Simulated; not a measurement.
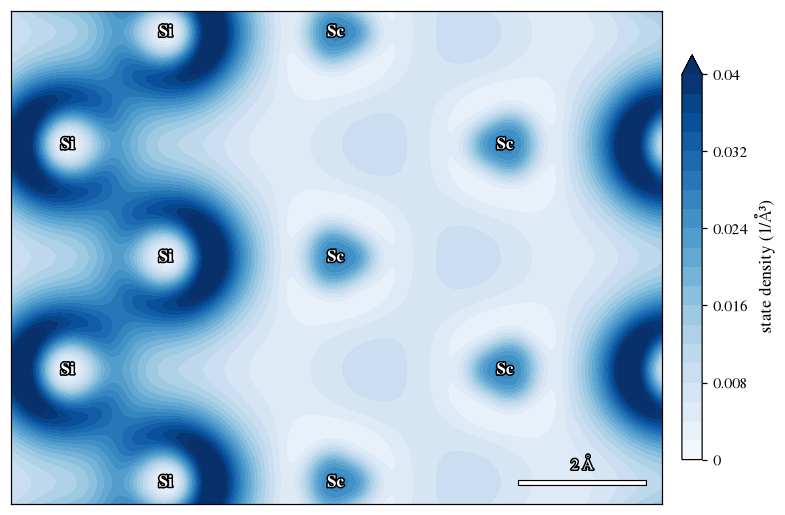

The picture shows: ScSi. Density of the Kohn–Sham states from −7.8 to −3.9 eV about the Fermi level (the middle third of the occupied valence band), scaled to one electron a cell: a map on the (100) plane of the conventional cell.

Space group Cmcm. The cell comes from a database of computed structures, not from a measurement.

Method: DFT r2SCAN, scalar-relativistic, plane waves, PAW.

In a PAW calculation such maps are meaningful between the atoms, not at the nuclei.

```xyz
8
Lattice="3.9939 0.0000 0.0000 0.0000 9.9070 0.0000 0.0000 0.0000 3.6674" Properties=species:S:1:pos:R:3 pbc="T T T"
Sc    0.0000    8.5278    2.7506
Sc    1.9970    3.5743    2.7506
Sc    0.0000    1.3792    0.9169
Sc    1.9970    6.3326    0.9169
Si    0.0000    5.7516    2.7506
Si    1.9970    0.7981    2.7506
Si    0.0000    4.1554    0.9169
Si    1.9970    9.1089    0.9169
```

Describe these states.

Answer. Löwdin projections on the PAW files' atomic orbitals give Si 3p (45 %), Si 3s (30 %) and Sc 3d (15 %). At the bottom of an sp band the diffuse p orbitals of such a set take a share of s-like charge between the atoms, so the p share there is overstated. In space (atomic cells sized by Bader volumes) the density divides as Si about 80 % and Sc about 20 %.

Cost: of two timed runs behind this (inputs of 4 atoms), the shorter took 27 s of wall time and the longer 74 s, on one thread of Arm Neoverse V2. Launch command: `dft run input.yaml --threads 1 --pin off --max-ram 2560MiB --backend cpu --events-out ev --progress --plain --runs-dir out`. The hosts were shared with other jobs. The program was a development build.
